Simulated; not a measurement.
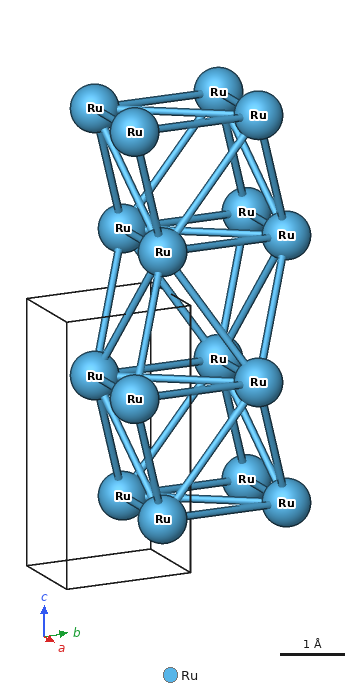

This is a crystal of Ru (set up in P6_3/mmc). Style: ball-and-stick. Shown: the cell of the calculation, repeated 2 × 2 × 2 with one cell outlined, slightly off an axis.

The calculation used an electronic-structure code, DFT PBEsol, scalar-relativistic, plane waves, PAW. Set-up: plane-wave cutoff 420 eV; k-point mesh 18 × 18 × 10; occupations gaussian; smearing width 0.1 eV; no spin polarisation.

The variant: Every ruthenium atom is replaced by titanium, which gives Ti. Cell and atoms are relaxed again (to zero pressure within 0.1 GPa, forces under 0.01 eV/Å).

The input:
```yaml
crystal:
  lattice:
    - [2.8642373756, 0.0, 0.0]
    - [-1.4321186878, 2.4805023297, 0.0]
    - [0.0, 0.0, 4.5282243267]
  atoms:
    - { symbol: Ti, position: [0.3333333333, 0.6666666667, 0.25] }
    - { symbol: Ti, position: [0.6666666667, 0.3333333333, 0.75] }
basis:
  ecutwfc: 420
kpoints:
  mp_grid: { grid: [18, 18, 10] }
hamiltonian:
  xc: pbesol
scf:
  occupations: { method: gaussian, width: 0.1 }
output:
  forces: true
  stress: true
  eigenvalues: true
relax:
  adjacent_minimum: "off"
  f_tol: 0.01
  max_steps: 60
  cell: { stress_tol: 0.1 }
```

Run as
```bash
dft run input.yaml --threads 1 --pin off --max-ram 2560MiB --backend cpu --events-out ev --progress --plain --runs-dir out
```

What does the calculation give for the changed structure?

Answer. The volume per atom goes from 13.32 to 16.72 Å³. Both are metals. The volume changes by +25.6 %, with a = b 2.689 → 2.901 Å (+7.9 %), c 4.252 → 4.589 Å (+7.9 %). The space group stays P6_3/mmc (No. 194).

The changed structure in the same view:

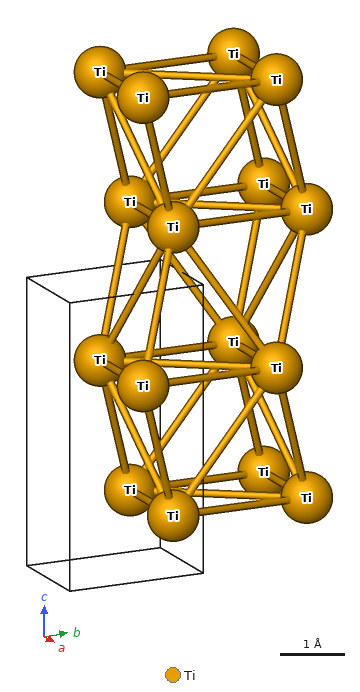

Timing: of two of the runs behind this (PBEsol cell relaxation; inputs of 2 atoms), the shorter took 27 s of wall time and the longer 30 s, on one thread of Arm Neoverse V1 or Arm Neoverse V2. The hosts were shared, and the program was a development build.
